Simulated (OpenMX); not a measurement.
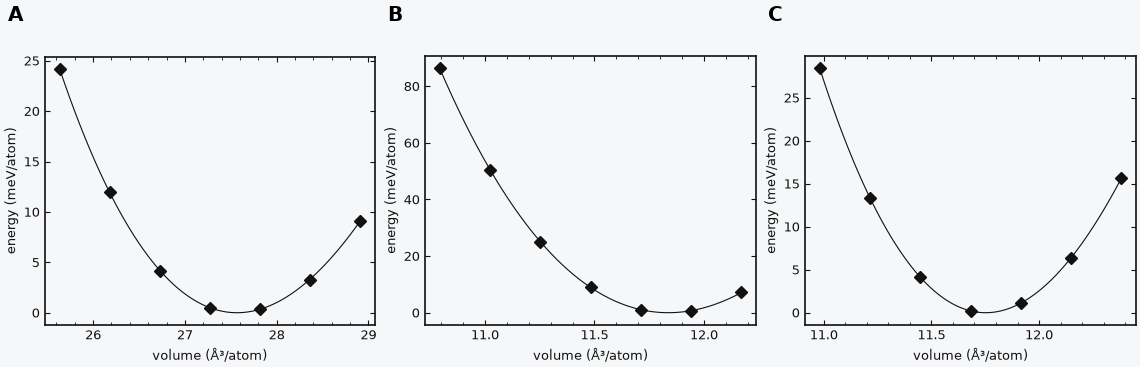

Each panel shows the energy against volume for one of these solids: BP, F-43m (No. 216); HfN, Fm-3m (No. 225); SnSe, Fm-3m (No. 225).

Calculation (OpenMX 3.8.5): DFT in numerical atomic orbitals with pseudopotentials, no spin polarisation; energies at scaled volumes of the given cell, shape and fractions fixed, counted from the fit's minimum, third-order Birch-Murnaghan fit. Level: PBE.

Which panel belongs to which solid?

A is SnSe (energy from 0.38 meV/atom to 24.20 meV/atom, V0 27.57 Å³/atom, B0 49.2 GPa); B is HfN (energy from 0.66 meV/atom to 86.37 meV/atom, V0 11.84 Å³/atom, B0 254 GPa); C is BP (energy from 0.21 meV/atom to 28.41 meV/atom, V0 11.75 Å³/atom, B0 161 GPa).

For SnSe, limits of the calculation: few d functions beyond semicore.

Time and hardware: 21 of the runs behind this (PBE single point; inputs of 2 atoms) took 32 to 90 s of wall time each (median 79 s), on one thread of Arm Neoverse V1 or Arm Neoverse V2. The hosts were shared with other jobs, which can slow a run.
